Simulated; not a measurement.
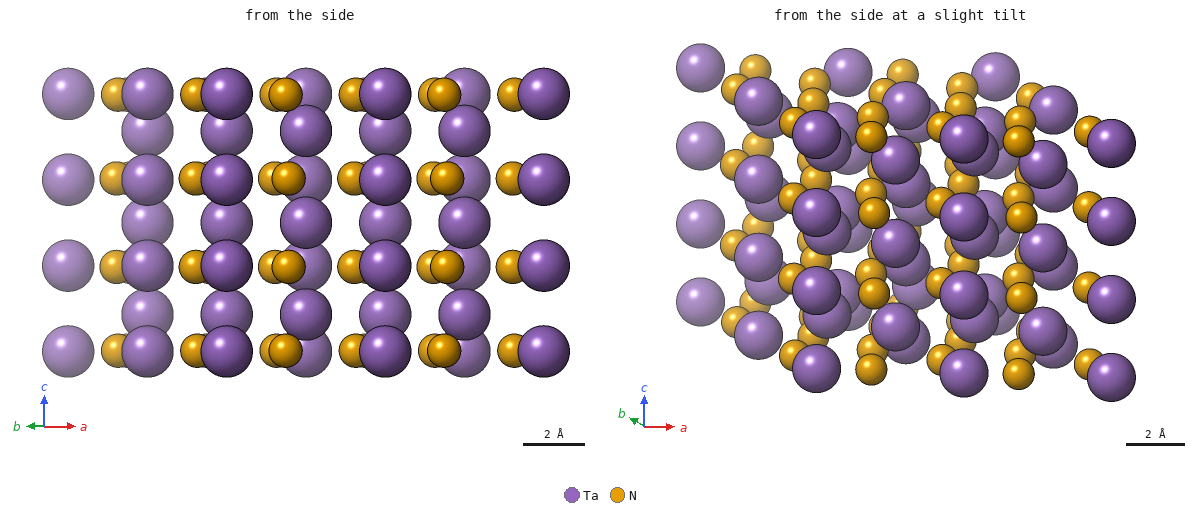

A spheres-only picture of a periodic slab, seen from the side and from the side at a slight tilt. The surface normal points up in side views; the vacuum is left out. 2×2 cells are drawn in the plane, with atoms at the edges repeated.

The cell holds 10 Ta, 12 N. The slab was cut from bulk TaN (P-62m).

What do the upper and lower surfaces expose?

The top face ends in N and Ta, the bottom face in N and Ta. The two faces are alike.

What is the thickness of the slab?

About 8 Å from the lowest to the highest atom.

How are the atomic planes stacked?

Seven planes: TaN3 / Ta / TaN3 / Ta / TaN3 / Ta / TaN3.

Which lattice plane is parallel to the surface?

(0 0 1).

It goes back to a structure based on an entry of the Crystallography Open Database, from which, or from its relaxed cell, a slab was cut. The atoms were relaxed in a fixed cell with the program, DFT r2SCAN, scalar-relativistic, plane waves, PAW.

Cost: the r2SCAN relaxation behind this (22 atoms in its input) took 2.8 min on 2 threads of AMD EPYC 9R45 (Zen 5), with a peak memory of 2.4 GiB. The host was shared, so the time is rough. The program was a development build.
